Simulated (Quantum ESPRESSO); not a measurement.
**Energy of Re along an even scaling of the cell**

System: Re (Fm-3m, 1 atom in the cell).
Method: Kohn-Sham DFT of a periodic cell, PBE, SSSP 1.3 efficiency PBE, no spin polarisation (Quantum ESPRESSO 7.5).

The 7 runs differ only in the geometry, by an even scaling of the cell at fixed fractional positions. The structure derives from an entry of the Crystallography Open Database.

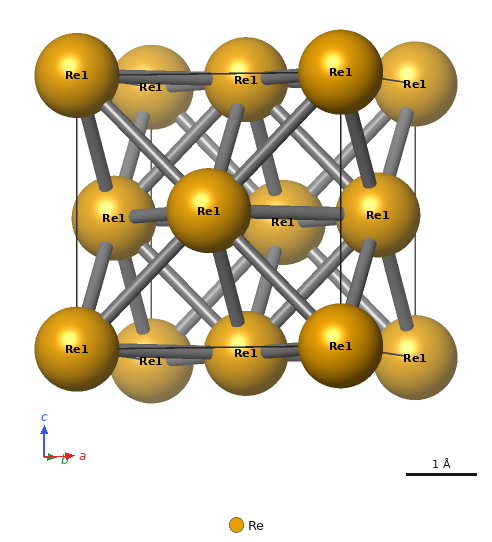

Figure 1. The structure of run 4 (ball-and-stick view of the cell 4 times as large as that of the calculation, set on its symmetry axes, seen at an oblique angle; atoms are numbered from 1 in the order of the input).

**Input file of run 4**
```
&CONTROL
  calculation = 'scf'
  prefix = 'pwscf'
  outdir = './tmp'
  pseudo_dir = './pseudo'
  tprnfor = .true.
  tstress = .true.
  disk_io = 'low'
/
&SYSTEM
  ibrav = 0
  nat = 1
  ntyp = 1
  ecutwfc = 55
  ecutrho = 440
  nbnd = 13
  occupations = 'smearing'
  smearing = 'fd'
  degauss = 0.00367493
/
&ELECTRONS
  conv_thr = 2d-10
  electron_maxstep = 120
  mixing_beta = 0.5
/
ATOMIC_SPECIES
Re   186.2070 Re_pbe_v1.2.uspp.F.UPF
CELL_PARAMETERS angstrom
   0.0000000000    1.9750000000    1.9750000000
   1.9750000000    0.0000000000    1.9750000000
   1.9750000000    1.9750000000    0.0000000000
ATOMIC_POSITIONS crystal
Re     0.0000000000    0.0000000000    0.0000000000
K_POINTS automatic
12 12 12 0 0 0
```

**File pp_density.in of run 4**
```
&INPUTPP
  prefix = 'pwscf'
  outdir = './tmp'
  filplot = 'density.dat'
  plot_num = 0
/
&PLOT
  nfile = 1
  filepp(1) = 'density.dat'
  iflag = 3
  output_format = 6
  fileout = 'density.cube'
/
```

**File pp_potential.in of run 4**
```
&INPUTPP
  prefix = 'pwscf'
  outdir = './tmp'
  filplot = 'potential.dat'
  plot_num = 11
/
&PLOT
  nfile = 1
  filepp(1) = 'potential.dat'
  iflag = 3
  output_format = 6
  fileout = 'potential.cube'
/
```

Command:
```bash
OMP_NUM_THREADS=1 pw.x -in pw.in > pw.out
OMP_NUM_THREADS=1 pp.x -in pp_density.in > pp_density.out
OMP_NUM_THREADS=1 pp.x -in pp_potential.in > pp_potential.out
```

Run 2 has the same physical settings and fractional positions; its lattice vectors (Å) are:
```
   0.000000    1.948308    1.948308
   1.948308    0.000000    1.948308
   1.948308    1.948308    0.000000
```

**Results, with one run withheld**

| run | volume per atom (Å³) | free energy per atom, from the lowest run given (meV) | pressure (GPa) |
| --- | --- | --- | --- |
| 1 | 14.483 | 21.72 | 13.55 |
| 2 | 14.791 | ? | ? |
| 3 | 15.099 | 0.00 | −2.65 |
| 4 | 15.407 | 10.88 | −9.50 |
| 5 | 15.716 | 34.23 | −15.60 |
| 6 | 16.024 | 68.67 | −21.05 |
| 7 | 16.332 | 112.98 | −25.90 |

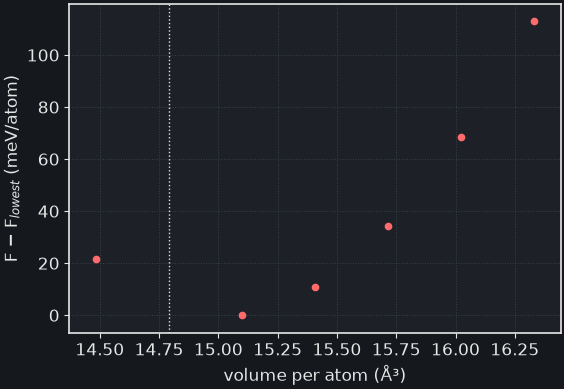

Figure 2. Free energy per atom of the runs given; the dotted line marks run 2.

Estimate the energy of run 2 from the others.

A cubic polynomial in V^(−2/3) (the Birch–Murnaghan form), fitted to the 6 runs given, misses them by at most 0.02 meV per atom. With x = V^(−2/3) − 0.16093 Å⁻², it reads F = 15.959 − 9652.8 x + 1.3979e+06 x² + 2.3183e+06 x³ (meV per atom). At run 2 it gives 3.07 meV per atom, and the run itself gives 3.09. The slope of the fit gives a pressure −dF/dV of 5.49 GPa there, and the run prints 4.99 GPa. The two needn't agree exactly: the fit is approximate, and the printed stress carries an error of its own. The fit has its minimum at 15.008 Å³ per atom, where V d²F/dV² gives 364 GPa: the bulk modulus at this level, since symmetry fixes the shape and the positions.

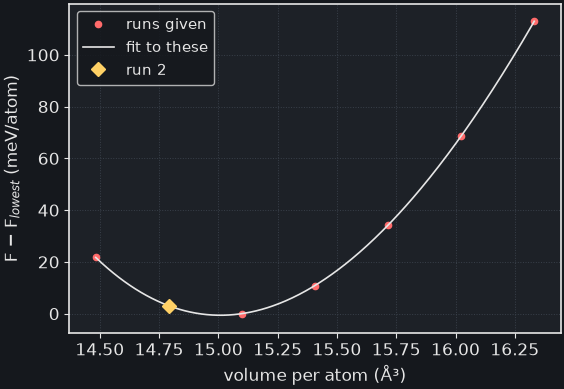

Figure 3. The fit and the withheld run.

**Some lines of the output (run 2)**
```
[...]
     unit-cell volume          =      99.8158 (a.u.)^3
     number of k points=    72  Fermi-Dirac smearing, width (Ry)=  0.0037
     total energy              =    -190.62736758 Ry
     total energy              =    -190.65250353 Ry
     total energy              =    -190.65363855 Ry
     total energy              =    -190.65365738 Ry
     total energy              =    -190.65366201 Ry
     total energy              =    -190.65366217 Ry
     the Fermi energy is    24.4767 ev
!    total energy              =    -190.65366218 Ry
     The total energy is F=E-TS. E is the sum of the following terms:
     Computing stress (Cartesian axis) and pressure
          total   stress  (Ry/bohr**3)                   (kbar)     P=       49.94
```

Notes on the run: negative rho. Spin–orbit coupling is left out, which matters for Re.

Timing: 7 timed runs behind this (PBE single point) took 20 to 26 s of wall time each (median 23 s), on one thread of Intel Xeon Platinum 8488C (Sapphire Rapids). The hosts were shared with other jobs.
